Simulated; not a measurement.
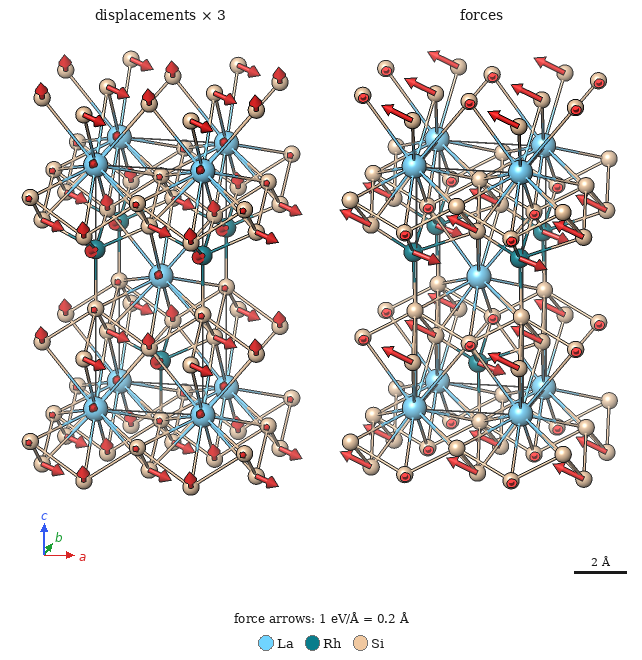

Left: solid LaSi$_{3}$Rh (built on the LaSi3Rh-type type), with red arrows for the displacements applied to it (without the part that the change of the cell carries along). Right: the displaced structure with the computed forces. Besides, the cell is strained by +0.2 % roughly along [2 −3 1], −0.7 % roughly along [3 0 −1], −1.5 % along [1 3 1] (volume −2.0 %). The picture is a ball-and-stick view of the conventional cell (2 times the calculation's cell), seen slightly off an axis. Lengths and directions refer to the drawn axes.

Theory: DFT PBE, scalar-relativistic, plane waves, PAW. Set-up: plane-wave cutoff 420 eV; k-point mesh 10 × 10 × 10; occupations gaussian; smearing width 0.05 eV; no spin polarisation.

Question: Where do the forces point?

Answer: Atoms are displaced by up to 0.36 Å (root mean square over those that move 0.26 Å) relative to the cell: La 0.14 Å roughly along [−1 1 0], Rh 0.31 Å roughly along [−3 3 −1]. No relaxation follows. Energy change: +435 meV per atom. Pressure: 0.0 GPa before, 12.5 GPa after. The principal stresses (compression positive) are 25.0 GPa roughly along [3 0 −1], 10.7 GPa roughly along [2 2 1], 1.7 GPa roughly along [2 −3 1]. The largest force is 6.9 eV/Å, on a Si atom. The forces mostly point back along the displacements (cosine −0.72). It is metallic before and after. Among the bonded contacts that change: Rh–Si 2.395 → 1.985 to 2.880 Å, La–Si 3.179 → 2.869 to 3.546 Å, La–Si 3.362 → 3.132 to 3.608 Å, Si–Si 2.599 → 2.387 to 2.666 Å. The space group (tolerance 0.01 Å) goes from I4mm (No. 107) to P1 (No. 1).

Wall times with 5 atoms in the input: PBE single point, 34 s; PBE cell relaxation, 39 s. They ran on 4 threads of Arm Neoverse V2. Launch command: `dft run input.yaml --threads 4 --pin off --max-ram 7168MiB --backend cpu --events-out ev --progress --plain --runs-dir out`. Each time covers all that its run computed. The hosts were shared with other jobs. The program was a development build.
